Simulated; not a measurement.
## Al: band-structure calculation

The run: band-structure calculation of Al (Im-3m, 1 atom in the cell). Method and program: DFT r2SCAN, scalar-relativistic, plane waves, PAW, no spin polarisation.

The structure derives from a Materials Project entry. Figures and captions count atoms from 1; the log counts them from 0 in places.

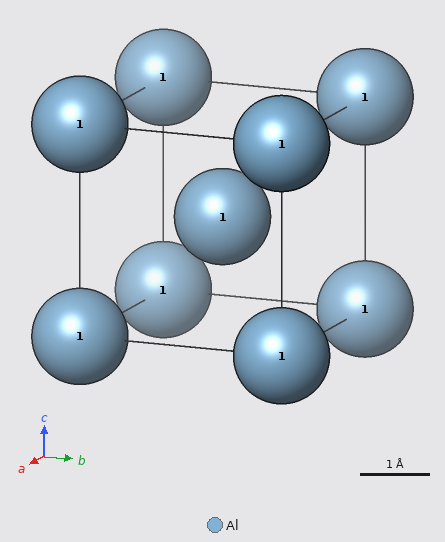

The input geometry (spheres-only view of the cell 2 times as large as that of the calculation, set on its symmetry axes, seen slightly off an axis; atoms are numbered from 1 in the order of the input).

### The input
```yaml
crystal:
  lattice:
    - [-1.5943685756, 1.5943685756, 1.5943685756]
    - [1.5943685756, -1.5943685756, 1.5943685756]
    - [1.5943685756, 1.5943685756, -1.5943685756]
  atoms:
    - { symbol: Al, position: [0.0, 0.0, 0.0] }
basis:
  ecutwfc: 500
kpoints:
  mp_grid: { grid: [18, 18, 18] }
  band_path:
    path:
      - [[0.0, 0.0, 0.0], [0.5, -0.5, 0.5], [0.0, 0.0, 0.5], [0.0, 0.0, 0.0], [0.25, 0.25, 0.25], [0.5, -0.5, 0.5]]
      - [[0.25, 0.25, 0.25], [0.0, 0.0, 0.5]]
    npoints: 14
hamiltonian:
  xc: r2scan
scf:
  occupations: { method: gaussian, width: 0.1 }
  n_extra_bands: 6
output:
  forces: true
  stress: true
  eigenvalues: true
  populations: true
  dos: { projected: true, de: 0.02, nscf_kmesh: { grid: [27, 27, 27] } }
  bader: true
  write_density: true
  write_potential: true
  elf: true
  volumetric_format: npy
```

Run as:
```bash
dft run input.yaml --threads 1 --pin off --max-ram 2560MiB --backend cpu --events-out ev --progress --plain --runs-dir out
```

### Output
```
scf.n_extra_bands = 6 over 2 filled bands (N_el = 3.0): the run solves 8 bands
Engine: dft, x86_64-unknown-linux-gnu
Pseudopotentials: kind: paw
Pseudopotential: Al, paw, valence charge 3, recommended cutoff 500 eV (meta_gga), Al.paw
Functional definition: r2SCAN
  parameter k0 = 0.174
  parameter k1 = 0.065
  parameter a1 = 4.9479
  exchange = r2scan_x(k0 = k0, k1 = k1, a1 = a1)
  correlation = r2scan_c
Crystal: 1 atoms, lattice volume = 16.212 Å³
Basis set: ecut = 500 eV, 381 PW (Γ), exchange–correlation on 96×96×96 points (64 copies of the dense FFT grid, shifted against one another)
Bands: 8, of which v1, the nominal top of the filled ones, is band 2 counted from 1 (1 counted from 0)
Symmetry: 48 space group operations
Space group: Im-3m (ITA 229), of the structure as read, at distance tolerance 2.5e-5 Å
k-points: 195 of 5832
Non-local potential: Al, projectors of the file, l = 0: 2, l = 1: 2, l = 2: 1
PAW form: soft (Blöchl's): semilocal exchange-correlation on the pseudo side does not see the compensation charge
PAW frozen core: Al, regenerated for the run's functional (the file was generated under x = pbe(κ = 0.804, μ = 0.2195149727645171), c = pbe(β = 0.06672455060314922))
PAW one-centre angular grid: Al, 302 points (default); XC on 160 Gauss nodes
Initial density: superposition of atomic densities (neutral atoms: chi_scale 0, normalization atom), corrected by the library's trained network
Initial wavefunctions: pseudopotential atomic-orbital guess
Functional: x = r2scan, c = r2scan; τ floored in thin density (d = 2e-4 eV/Å³)
SCF iter   1: F=—  HF=-540.292782 eV  |F-HF|=—  |Δ(HF+E_count)|=         —  Δρ=4.05e-3  dr2=2.97e-3  dr2_τ=4.25e-3  ethr=1.77e-3  ⟨swp⟩=4.6  Hψ=11953  notcnv=0  defer=2
preconditioner: auto → none  [metal: Δε(μ)=0.021 eV  Ē_g=17.579 eV  σ=0.100 eV  W_gap=0.12  n_scr=0 (ndim 8)  ℏωp=16.0 eV  f_vac=0.000  D(μ)=0.46/eV (n_scr^D=0)]
SCF iter   2: F=—  HF=-540.299380 eV  |F-HF|=—  |Δ(HF+E_count)|=   6.60e-3  Δρ=2.80e-3  dr2=1.39e-3  dr2_τ=2.78e-6  ethr=9.91e-5  ⟨swp⟩=3.0  Hψ=4123  notcnv=0  defer=314
SCF iter   3: F=—  HF=-540.299155 eV  |F-HF|=—  |Δ(HF+E_count)|=   2.25e-4  Δρ=1.54e-3  dr2=4.02e-4  dr2_τ=5.44e-7  ethr=4.65e-5  ⟨swp⟩=1.0  Hψ=1243  notcnv=0  defer=314
SCF iter   4: F=—  HF=-540.299101 eV  |F-HF|=—  |Δ(HF+E_count)|=   5.44e-5  Δρ=5.55e-4  dr2=5.16e-5  dr2_τ=3.96e-8  ethr=1.34e-5  ⟨swp⟩=1.0  Hψ=1243  notcnv=0  defer=314
SCF iter   5: F=—  HF=-540.299095 eV  |F-HF|=—  |Δ(HF+E_count)|=   5.92e-6  Δρ=1.15e-4  dr2=2.19e-6  dr2_τ=1.48e-9  ethr=1.72e-6  ⟨swp⟩=1.0  Hψ=1243  notcnv=0  defer=314
SCF iter   6: F=-540.299095 eV  HF=-540.299095 eV  |F-HF|=2.17e-9  |Δ(HF+E_count)|=   1.76e-7  Δρ=1.34e-5  dr2=2.91e-8  dr2_τ=2.20e-11  ethr=3.33e-9  ⟨swp⟩=8.6  Hψ=7906  notcnv=0
SCF 1 converged in 6 iterations: F = -540.299095 eV  dr2 = 2.91e-8
  greatest PAW one-centre occupation: 0.450 electrons in one spin orbital (limit 2), on the Al atom at site 0 (counted from 0), in its partial waves of l = 0
```

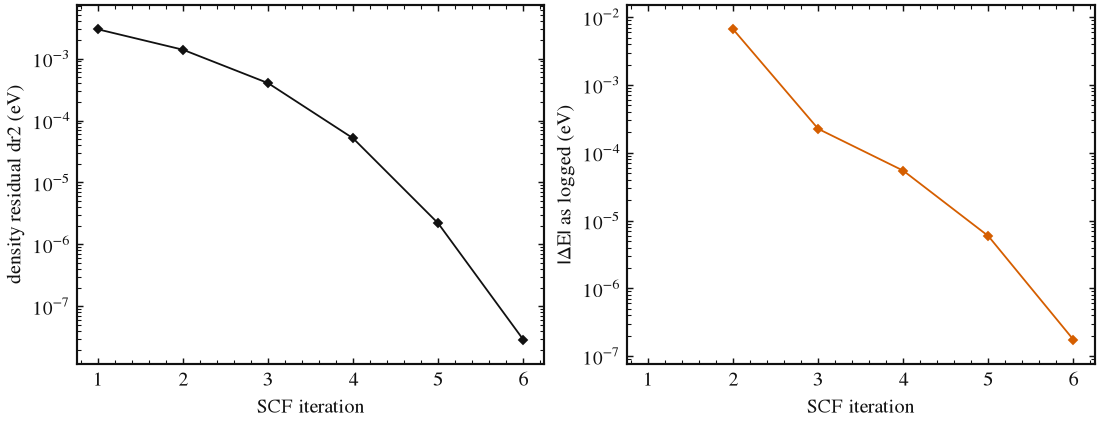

Convergence of the self-consistent field: density residual dr2 and size of the energy change against the SCF iteration. The residual falls at every step.

```
NSCF: frozen V_eff on 86 k-points
NSCF: frozen V_eff on 560 k-points
SCF converged after 6 iterations
Free energy (F): -540.299095 eV
Harris-Foulkes:  -540.299095 eV  (|F-HF|=2.17e-9)
Internal energy: -540.296754 eV  (E = F + TS)
E sigma→0 (E₀):  -540.297924 eV
Entropy (-TS):   -0.002341 eV (-2.341 meV/atom)
Fermi energy:    8.201537 eV
--- Per-component energies (eV) ---
  E_band       = 10.255179
  E_kinetic    = 23.162252
  E_local      = 10.601807  (includes V_loc(G=0)·N_el)
  E_nonlocal   = 9.726619
  E_hartree    = 0.082446
  E_xc         = -36.772931
  E_vxc        = -31.251725  (∫ρ·V_xc dr)
  E_paw        = -473.083887  (= ΣΔE_a)
  E_vpaw       = -3.391256  (= ΣTr[D̂ρ^β])
  E_aug_tail   = -0.000001  (compensation charges beyond the density's cutoff)
  E_vtau       = 1.242576  (kinetic-family band-sum trace: ∫τ·v_τ [+ j·A + Jᵃ·Aᵃ] dr)
  E_ewald      = -73.952951
  E_core_change = -0.060108  (= ΣΔE_core)
  E_smearing   = -0.002341  (= −TS)
  E_closure    = -0.000000  (closes the sum)
  Σ components = -540.299095   (vs F -540.299095, Δ=0.00e0)
--- Forces (eV/Å), atoms counted from 1 ---
  atom   1  Al     0.00000000     0.00000000     0.00000000
  max |Σ_I F_I| component: 2.18e-33 eV/Å
--- Stress (GPa, compression-positive) ---
       -0.018487      -0.000000       0.000000
       -0.000000      -0.018487       0.000000
       -0.000000       0.000000      -0.018487
  P = ⅓ Tr σ = -0.0185 GPa (-0.185 kbar)
--- Band table (eV; the first three rows and the last of 195) ---
  k-point 0: bands = ["-3.8130", "22.2664", "22.2664", "22.2664", "24.3844", "24.3844", "24.3844", "25.5062"]
  k-point 1: bands = ["-3.7175", "21.1420", "21.6708", "21.8655", "23.8356", "24.6362", "24.7943", "25.1332"]
  k-point 2: bands = ["-3.4313", "18.8861", "20.6964", "20.9816", "22.8472", "23.8207", "25.3086", "25.9294"]
  k-point 194: bands = ["10.2089", "10.2089", "10.2089", "11.1107", "11.1107", "14.8784", "34.8432", "34.8432"]
--- Löwdin populations: 1 site ---
  site symbol       q [e]
     0     Al      2.9440
  spilling = 0.018664 (of n_electrons = 3.000000)
--- Bader charges: 1 site ---
  site symbol  charge [e]  shift [e]
     0     Al      0.0000     0.0000
  estimated error of the sums over rays = 6.3e-8 e
```

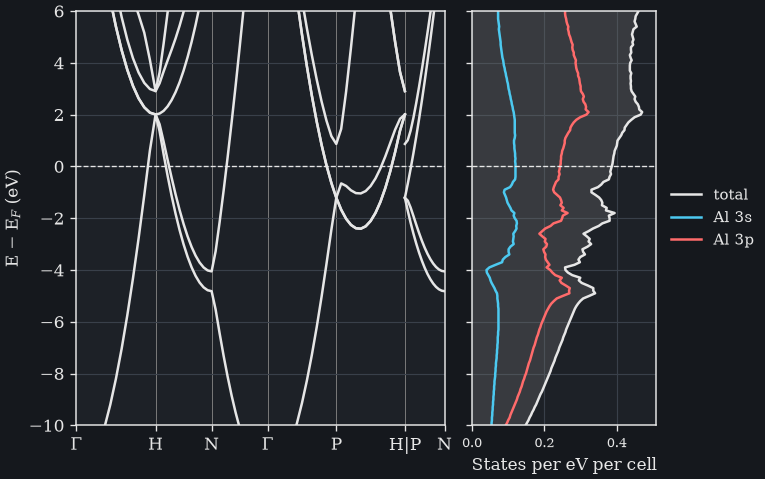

Band structure along Γ–H–N–Γ–P–H|P–N and density of states (projected on Löwdin-orthogonalised atomic shells), with energies from the Fermi level. Bands cross the Fermi level: a metal at this level of theory.

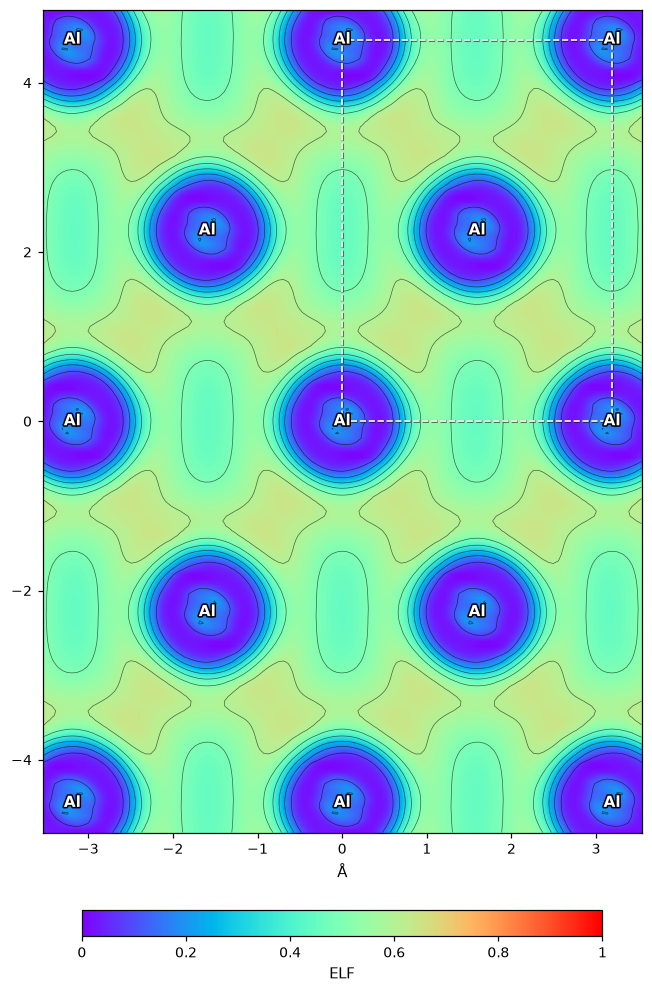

Electron localisation function on the (011̄) plane of the conventional cell. Al–Al (2.76 Å): the ELF peaks at about 0.65 between the atoms. The fields are those of the smooth PAW valence density.

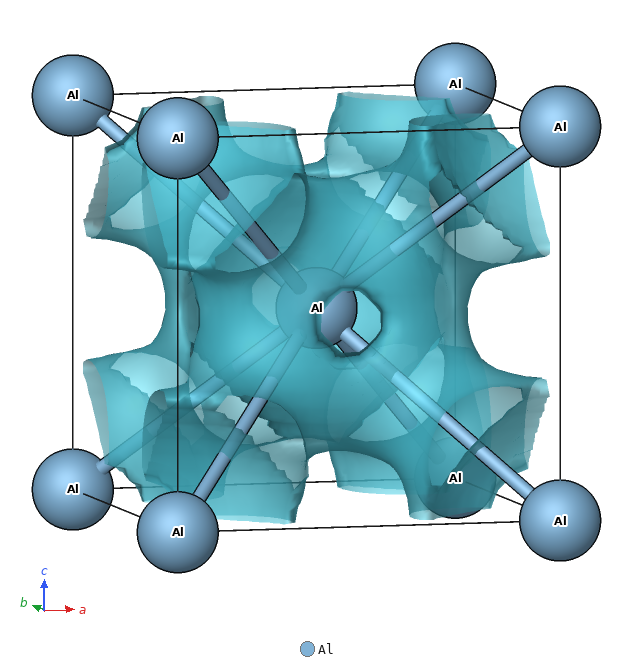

Isosurface of the ELF at 0.55 (cyan), seen slightly off an axis. Core shells and regions of very low density are left out. Sticks mark near contacts. The outline is the cell set on symmetry axes. Values along some short contacts: Al–Al (2.76 Å): the ELF peaks at about 0.65 between the atoms.

### Results in brief

| quantity | value |
| --- | --- |
| outcome | converged |
| space group (tolerance 0.01 Å) | Im-3m (229) |
| electrons treated | 3 |
| free energy | −540.2991 eV |
| Fermi energy | 8.202 eV |
| gap on the k-point mesh | none (metallic) |
| pressure | −0.02 GPa |
| largest force (length of the vector) | under 0.001 eV/Å |
| hardware | 1 thread of Intel Xeon (Sapphire Rapids), 192 GiB of memory available, shared host |
| wall time | 17 s |
| peak memory | 0.38 GiB |
